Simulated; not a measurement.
# Single-point calculation, with input and output: AlAs

AlAs (slab, 6 atoms in the cell), computed with DFT PBEsol, scalar-relativistic, plane waves, PAW, no spin polarisation.

The structure derives from an entry of the Crystallography Open Database. It belongs to a series of runs on one base structure; here: the substrate alone at its places in the stack. Figures and captions count atoms from 1; the log counts them from 0 in places.

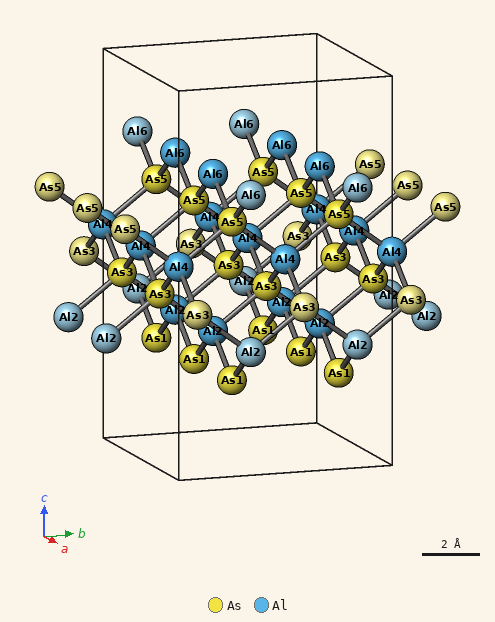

Fig. 1: The structure (ball-and-stick view of the 2 × 2 repeat of the cell, with the vacuum cut short, seen slightly off an axis; neighbours outside the cell are drawn fainter; atoms are numbered from 1 in the order of the input). An atom can appear more than once, as a periodic image.

## Results in brief

- outcome: converged
- electrons treated: 54
- free energy: −16011.2667 eV
- work function, top face: 4.48 eV
- work function, bottom face: 6.05 eV
- Fermi energy: −1.925 eV
- gap on the k-point mesh: none (metallic)
- work function (upper face): 4.48 eV
- largest force (length of the vector): 0.327 eV/Å
- hardware: 4 threads of Intel Xeon (Granite Rapids), 32 GiB of memory available, shared host
- wall time: 11 s (CPU time 43 s)
- peak memory: 1.1 GiB

## Remarks

Warnings of the run: the exchange-correlation potential is rough where the density is thin.

## Input
```yaml
crystal:
  lattice:
    - [4.0125456551, 0.0, 0.0]
    - [0.0, 4.0125456551, 0.0]
    - [0.0, 0.0, 30.279183066]
  atoms:
    - { symbol: As, position: [-0.0015661879, 0.4988947189, 0.2464495649] }
    - { symbol: Al, position: [0.4984363328, 0.4988161073, 0.2927181291] }
    - { symbol: As, position: [0.498371306, -0.001193325, 0.341722266] }
    - { symbol: Al, position: [-0.0016331548, -0.0013218573, 0.3864432472] }
    - { symbol: As, position: [-0.0017097451, 0.4986735255, 0.4357523531] }
    - { symbol: Al, position: [0.4982675332, 0.4984057555, 0.4801829018] }
basis:
  ecutwfc: 420
kpoints:
  mp_grid: { grid: [9, 9, 1] }
hamiltonian:
  xc: pbesol
scf:
  occupations: { method: gaussian, width: 0.1 }
output:
  forces: true
  stress: true
  eigenvalues: true
  write_density: true
  write_potential: true
  elf: true
  volumetric_format: npy
efield:
  axis: 3
  dipole_correction: true
  ramp_width: 0.04
```

Launched with:
```bash
dft run input.yaml --threads 4 --pin off --max-ram 10240MiB --backend cpu --events-out ev --progress --plain --runs-dir out
```

## Output
```
Engine: dft, x86_64-unknown-linux-gnu
Pseudopotentials: kind: paw
Pseudopotential: As, paw, valence charge 15, recommended cutoff 420 eV (normal), As.paw
Pseudopotential: Al, paw, valence charge 3, recommended cutoff 420 eV (normal), Al.paw
Functional definition: PBEsol
  exchange = pbesol_x
  correlation = pbesol_c
Crystal: 6 atoms, lattice volume = 487.511 Å³
Basis set: ecut = 420 eV, 9501 PW (Γ), exchange–correlation on 54×54×432 points (8 copies of the dense FFT grid, shifted against one another)
Bands: 33, of which v1, the nominal top of the filled ones, is band 27 counted from 1 (26 counted from 0)
Symmetry: 1 space group operations
Space group: P1 (ITA 1), of the structure as read, at distance tolerance 7.9e-5 Å
k-points: 41 of 81 (time reversal used)
Non-local potential: As, projectors of the file, l = 0: 2, l = 1: 2, l = 2: 3, l = 3: 1
Non-local potential: Al, projectors of the file, l = 0: 2, l = 1: 2, l = 2: 1
PAW form: soft (Blöchl's): semilocal exchange-correlation on the pseudo side does not see the compensation charge
PAW frozen core: As, regenerated for the run's functional, and the local potential with it (the file was generated under x = pbe(κ = 0.804, μ = 0.2195149727645171), c = pbe(β = 0.06672455060314922))
PAW frozen core: Al, regenerated for the run's functional, and the local potential with it (the file was generated under x = pbe(κ = 0.804, μ = 0.2195149727645171), c = pbe(β = 0.06672455060314922))
PAW one-centre angular grid: As, 590 points (default); XC on 64 Gauss nodes
PAW one-centre angular grid: Al, 110 points (default); XC on 64 Gauss nodes
Initial density: superposition of atomic densities (neutral atoms: chi_scale 0, normalization atom), corrected by the library's trained network
Initial wavefunctions: pseudopotential atomic-orbital guess
Functional: x = pbesol(κ = 0.804, μ = 0.12345679012345678), c = pbesol(β = 0.046)
SCF iter   1: F=—  HF=-16011.409624 eV  |F-HF|=—  |Δ(HF+E_count)|=         —  Δρ=5.79e-3  dr2=5.31e0  ethr=1.77e-3  p=0.094 e·Å  D=3.49e-2 V/Å  ΔV_dip=-1.06 eV  dr2_dipole=1.93e0  V_vac-E_F(+/−)=4.70/5.76 eV  ⟨swp⟩=9.3  Hψ=6677  notcnv=0
efield: sawtooth ramp at fractional position 0.8433 (placed from the atoms, in the widest stretch of the axis that holds none; the zero of the levels goes with the place), width 0.0400; the density the first Hamiltonian is built on has a dipole p = 0.094 e·Å; the dipole correction subtracts the counter field D = 3.49e-2 V/Å, which shifts the + side's vacuum level by -1.06 eV against the − side's; the planar-averaged density in the ramp window peaks in size at 7.3e-8 e/Å³
preconditioner: auto → LDOS  [metal: Δε(μ)=0.035 eV  Ē_g=7.351 eV  σ=0.100 eV  W_gap=0.20  n_scr=62 (ndim 8)  ℏωp=8.2 eV  f_vac=0.644  D(μ)=3.86/eV (n_scr^D=10)  β→1.0]
SCF iter   2: F=—  HF=-16011.279035 eV  |F-HF|=—  |Δ(HF+E_count)|=   1.31e-1  Δρ=1.79e-3  dr2=2.02e-1  ethr=1.77e-3  p=0.149 e·Å  D=5.52e-2 V/Å  ΔV_dip=-1.67 eV  dr2_dipole=5.63e-2  V_vac-E_F(+/−)=4.54/6.21 eV  ⟨swp⟩=2.7  Hψ=1870  notcnv=0  defer=40
SCF iter   3: F=—  HF=-16011.268804 eV  |F-HF|=—  |Δ(HF+E_count)|=   1.02e-2  Δρ=8.07e-4  dr2=1.30e-2  ethr=3.74e-4  p=0.136 e·Å  D=5.06e-2 V/Å  ΔV_dip=-1.53 eV  dr2_dipole=9.07e-5  V_vac-E_F(+/−)=4.54/6.07 eV  ⟨swp⟩=2.0  Hψ=1634  notcnv=0  defer=42
SCF iter   4: F=—  HF=-16011.267176 eV  |F-HF|=—  |Δ(HF+E_count)|=   1.63e-3  Δρ=2.91e-4  dr2=4.44e-3  ethr=2.41e-5  p=0.136 e·Å  D=5.06e-2 V/Å  ΔV_dip=-1.53 eV  dr2_dipole=5.02e-4  V_vac-E_F(+/−)=4.53/6.06 eV  ⟨swp⟩=2.0  Hψ=1721  notcnv=0  defer=42
SCF iter   5: F=—  HF=-16011.266906 eV  |F-HF|=—  |Δ(HF+E_count)|=   2.70e-4  Δρ=2.09e-4  dr2=1.89e-3  ethr=8.22e-6  p=0.138 e·Å  D=5.12e-2 V/Å  ΔV_dip=-1.55 eV  dr2_dipole=3.89e-4  V_vac-E_F(+/−)=4.51/6.06 eV  ⟨swp⟩=2.2  Hψ=1728  notcnv=0  defer=42
SCF iter   6: F=—  HF=-16011.266705 eV  |F-HF|=—  |Δ(HF+E_count)|=   2.01e-4  Δρ=1.10e-4  dr2=5.11e-4  ethr=3.50e-6  p=0.139 e·Å  D=5.16e-2 V/Å  ΔV_dip=-1.56 eV  dr2_dipole=1.46e-4  V_vac-E_F(+/−)=4.49/6.05 eV  ⟨swp⟩=2.9  Hψ=2247  notcnv=0  defer=42
SCF iter   7: F=—  HF=-16011.266656 eV  |F-HF|=—  |Δ(HF+E_count)|=   4.89e-5  Δρ=4.35e-5  dr2=4.57e-5  ethr=9.46e-7  p=0.140 e·Å  D=5.19e-2 V/Å  ΔV_dip=-1.57 eV  dr2_dipole=1.12e-6  V_vac-E_F(+/−)=4.48/6.05 eV  ⟨swp⟩=1.5  Hψ=1418  notcnv=0  defer=42
SCF iter   8: F=—  HF=-16011.266733 eV  |F-HF|=—  |Δ(HF+E_count)|=   7.75e-5  Δρ=2.17e-5  dr2=5.36e-6  ethr=8.46e-8  p=0.140 e·Å  D=5.20e-2 V/Å  ΔV_dip=-1.57 eV  dr2_dipole=2.04e-7  V_vac-E_F(+/−)=4.48/6.05 eV  ⟨swp⟩=2.0  Hψ=2257  notcnv=0  defer=42
SCF iter   9: F=—  HF=-16011.266733 eV  |F-HF|=—  |Δ(HF+E_count)|=   1.10e-7  Δρ=4.57e-6  dr2=3.78e-7  ethr=9.93e-9  p=0.140 e·Å  D=5.20e-2 V/Å  ΔV_dip=-1.58 eV  dr2_dipole=4.20e-8  V_vac-E_F(+/−)=4.48/6.05 eV  ⟨swp⟩=2.0  Hψ=1735  notcnv=0  defer=42
SCF iter  10: F=-16011.266733 eV  HF=-16011.266733 eV  |F-HF|=3.56e-8  |Δ(HF+E_count)|=   2.54e-8  Δρ=1.30e-6  dr2=1.16e-8  ethr=1.85e-10  p=0.140 e·Å  D=5.20e-2 V/Å  ΔV_dip=-1.58 eV  dr2_dipole=2.22e-10  V_vac-E_F(+/−)=4.48/6.05 eV  ⟨swp⟩=20.0  Hψ=11335  notcnv=0
SCF 1 converged in 10 iterations: F = -16011.266733 eV  dr2 = 1.16e-8
  Residual-converged pass: ⟨swp⟩=1.0  Hψ=1518  notcnv=0  max |occ|·‖R‖ = 7.0e-9 eV (tolerance 1.0e-8 eV)  dr2=1.16e-8  dr2_onsite=6.02e-9  max |Δocc| = 6.4e-11
  greatest PAW one-centre occupation: 0.999 electrons in one spin orbital (limit 2), on the As atom at site 0 (counted from 0), in its partial waves of l = 2
```

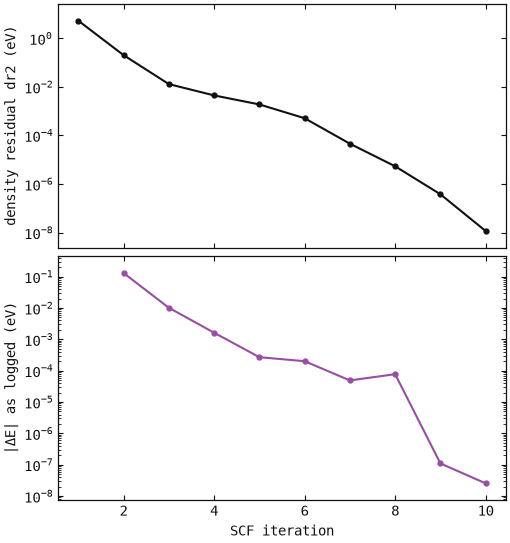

Fig. 2: Convergence of the self-consistent field: density residual dr2 and size of the energy change against the SCF iteration. The residual falls at every step.

```
WARN: The input density's exchange-correlation potential varies sharply where the density is thin. Do not read a vacuum level from v_tot or v_xc, or from such a field of the output density. On a cell that repeats whose density bears no net charge and no dipole along the vacuum's axis use v_es (v_loc + v_h of the components); under efield.dipole_correction with no amplitude use v_es + v_field, which holds any external_charges[].barrier, or the levels of the report's work_function block, which leave it out; under a non-zero efield.amplitude the vacuum is tilted and has no level; on a cell that repeats and bears such a dipole with no correction it is tilted too, and efield.dipole_correction with no amplitude gives each side of its ramp a level where efield: is served; in a cell that repeats whose density bears a net charge (total_charge, or a fill off its count) it is curved and has none; of a slab under crystal.periodic whose density bears no net charge use v_es, which has a level on each side, short of where the two are joined; of another it falls or rises all the way out and has none; of a slab beside external_charges read slab_vacuum_level instead, which it has where they leave it neutral. The grid or the basis barely resolves most such structure, and the values can differ between equally converged runs; as a rule a tighter scf.convergence.dr2_threshold does not remove it. Where the density itself ripples (under the LDA too) a higher basis.ecutwfc lessens it. The files hold the spikes' plane waves up to the density's cutoff. Files: v_tot and the like, and their columns of v_z.tsv (output.write_potential); v_xc and the like, and their columns of v_comp_z.tsv (output.write_potential_components); where files of the output density stand in their place, no point of their own thin density is over the threshold below, and this is of outcome.potential() and, of a run that writes arrays (npy), the arrays of these names. Measured: with its Gaussian average of σ = 0.25 Å subtracted twice, the exchange-correlation potential is over 0.1 eV at 1 of the grid points where the equally averaged density (valence and model cores) is under 1e-3 e/Å³, and 0.111 eV at the most among them, at an averaged density of 3.3e-7 e/Å³. See output.write_potential in the manual, Limitations
SCF converged after 10 iterations
Free energy (F): -16011.266733 eV
Harris-Foulkes:  -16011.266733 eV  (|F-HF|=3.56e-8)
Internal energy: -16011.247053 eV  (E = F + TS)
E sigma→0 (E₀):  -16011.256893 eV
Entropy (-TS):   -0.019681 eV (-3.280 meV/atom)
Fermi energy:    -1.925288 eV
Dipole field:    D = 0.052057 V/Å  (p = 0.140248 e·Å, saw-weighted, corrected)
Work function:   Φ+ = 4.4761 eV   Φ− = 6.0524 eV
Levels:          The Fermi level and band energies are counted from a zero that moves with the ramp; work functions are not
--- Per-component energies (eV) ---
  E_band       = -1259.100304
  E_kinetic    = 372.282292
  E_local      = -49630.604731  (includes V_loc(G=0)·N_el)
  E_nonlocal   = -1972.986345
  E_hartree    = 24803.293132
  E_xc         = -348.946918
  E_vxc        = -318.180674  (∫ρ·V_xc dr)
  E_paw        = -6742.977980  (= ΣΔE_a)
  E_vpaw       = 682.569766  (= ΣTr[D̂ρ^β])
  E_aug_tail   = 0.000016  (compensation charges beyond the density's cutoff)
  E_efield     = 0.003650  (sawtooth field / dipole correction)
  E_vefield    = 1.240197  (∫n·V_field dr)
  E_ewald      = 17505.733128
  E_core_change = 2.956703  (= ΣΔE_core)
  E_smearing   = -0.019681  (= −TS)
  E_closure    = -0.000000  (closes the sum)
  Σ components = -16011.266733   (vs F -16011.266733, Δ=0.00e0)
--- Forces (eV/Å), atoms counted from 1 ---
  atom   1  As    -0.00006035    -0.00030413     0.08799734
  atom   2  Al    -0.00015116    -0.00005093    -0.11125133
  atom   3  As    -0.00001857    -0.00018289    -0.01997381
  atom   4  Al     0.00002219     0.00018588     0.03885062
  atom   5  As    -0.00060430     0.00087909    -0.32249169
  atom   6  Al     0.00081310    -0.00052722     0.32687043
  max |Σ_I F_I| component: 1.57e-6 eV/Å
--- Stress (GPa, compression-positive) ---
        0.131570      -0.000000       0.000695
       -0.000000      -1.072739       0.000492
        0.000695       0.000492       0.136760
  P = ⅓ Tr σ = -0.2681 GPa (-2.681 kbar)
--- Band table (eV; the first three rows and the last of 41) ---
  k-point 0: bands = ["-37.2039", "-37.2029", "-37.2027", "-37.1730", "-37.1600", "-36.6796", "-36.6740", "-36.6662", "-36.6574", "-36.6511", "-36.4604", "-36.4099", "-36.4053", "-36.2692", "-36.2616", "-14.0018", "-13.0592", "-11.6841", "-7.2851", "-5.3765", "-4.3831", "-4.1535", "-3.4333", "-3.0834", "-3.0698", "-2.2224", "-1.7291", "-0.8865", "-0.6328", "0.0586", "0.6894", "1.1598", "1.4498"]
  k-point 1: bands = ["-37.2038", "-37.2029", "-37.2028", "-37.1729", "-37.1601", "-36.6796", "-36.6740", "-36.6662", "-36.6572", "-36.6511", "-36.4603", "-36.4100", "-36.4053", "-36.2692", "-36.2616", "-13.9336", "-13.0125", "-11.6673", "-7.2255", "-5.6054", "-4.3730", "-4.3228", "-3.9927", "-3.3978", "-2.5113", "-2.2153", "-1.9344", "-1.1192", "-0.4418", "0.5281", "0.8576", "1.0273", "1.7540"]
  k-point 2: bands = ["-37.2037", "-37.2029", "-37.2029", "-37.1725", "-37.1602", "-36.6796", "-36.6740", "-36.6663", "-36.6568", "-36.6512", "-36.4600", "-36.4100", "-36.4054", "-36.2692", "-36.2616", "-13.7423", "-12.8923", "-11.6324", "-7.1028", "-6.2325", "-5.0714", "-4.4426", "-4.1540", "-3.3096", "-2.4410", "-2.2047", "-2.1762", "-1.5327", "-0.3028", "0.3137", "0.8087", "1.6175", "2.3717"]
  k-point 40: bands = ["-37.2035", "-37.2033", "-37.2027", "-37.1718", "-37.1604", "-36.6801", "-36.6728", "-36.6662", "-36.6569", "-36.6514", "-36.4599", "-36.4102", "-36.4053", "-36.2695", "-36.2606", "-13.1457", "-12.5763", "-11.2385", "-7.8694", "-7.4252", "-6.4765", "-4.7759", "-3.9832", "-3.8467", "-3.2961", "-2.5674", "-2.2449", "-0.8884", "0.7083", "0.7913", "1.5060", "1.7004", "2.4422"]
```

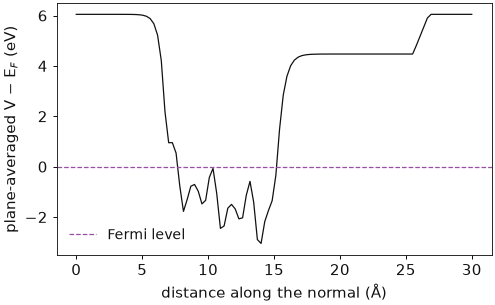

Fig. 3: Plane average of the electrostatic potential energy of an electron across the cell, from the Fermi level. The vacuum level lies 4.48 eV above the Fermi level on the upper side and 6.05 eV on the lower.

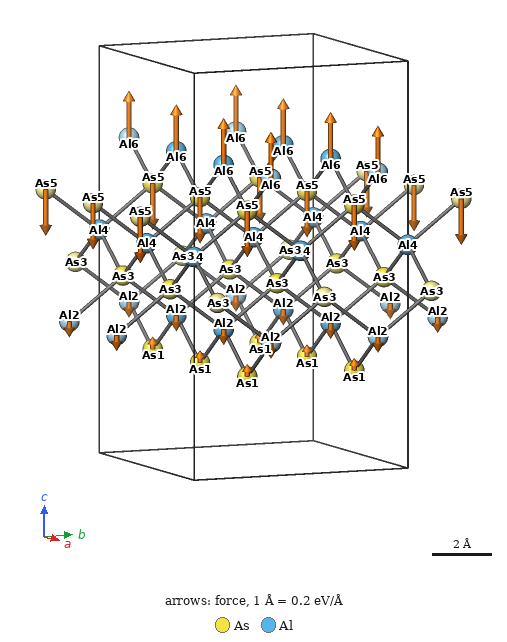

Fig. 4: Forces on the atoms as orange arrows (ball-and-stick view of the 2 × 2 repeat of the cell, with the vacuum cut short, seen slightly off an axis; neighbours outside the cell are drawn fainter; atoms are numbered from 1 in the order of the input); the smallest are left out. The largest act on Al6 (0.33 eV/Å); As5 (0.32 eV/Å); Al2 (0.11 eV/Å). The geometry is not a stationary point of this energy.

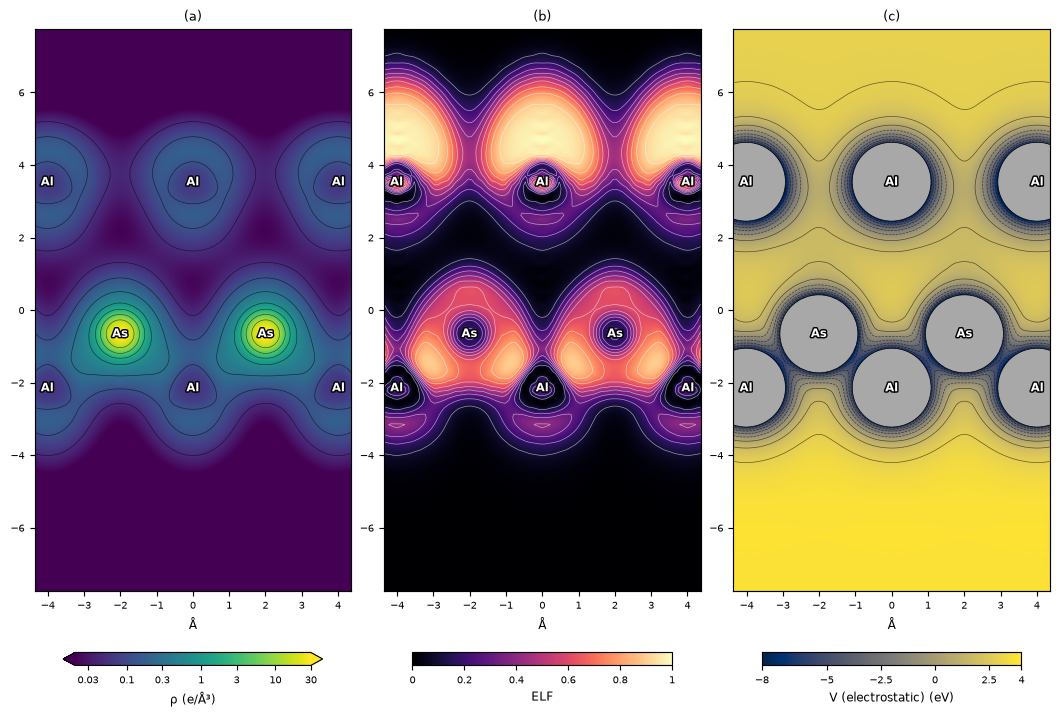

Fig. 5: (a) valence pseudo-density; (b) ELF; (c) electrostatic potential (local pseudopotential plus Hartree) felt by an electron on the (100) plane of the calculation cell, a cut from vacuum to vacuum. Grey discs, where drawn, cover atomic cores. Al–As (2.50 Å): ρ is about 0.43 e/Å³ halfway; the ELF peaks at about 0.90 between the atoms, which marks localised, shared-pair bonding. The density dies away to nearly zero in the vacuum. The plotted fields are those of the smooth pseudo-waves, so they aren't physical inside the PAW spheres.

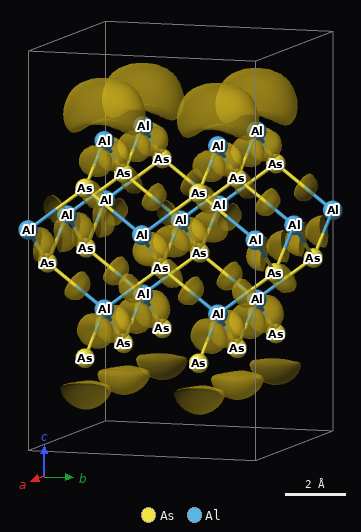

Fig. 6: Isosurface of the ELF at 0.8 (yellow), seen slightly off an axis. Only the valence region is drawn (cores and ρ < 0.01 e/Å³ removed). Sticks mark near contacts. Profiles from the grid: Al–As (2.42 Å): the ELF peaks at about 0.90 between the atoms (a shared electron pair).
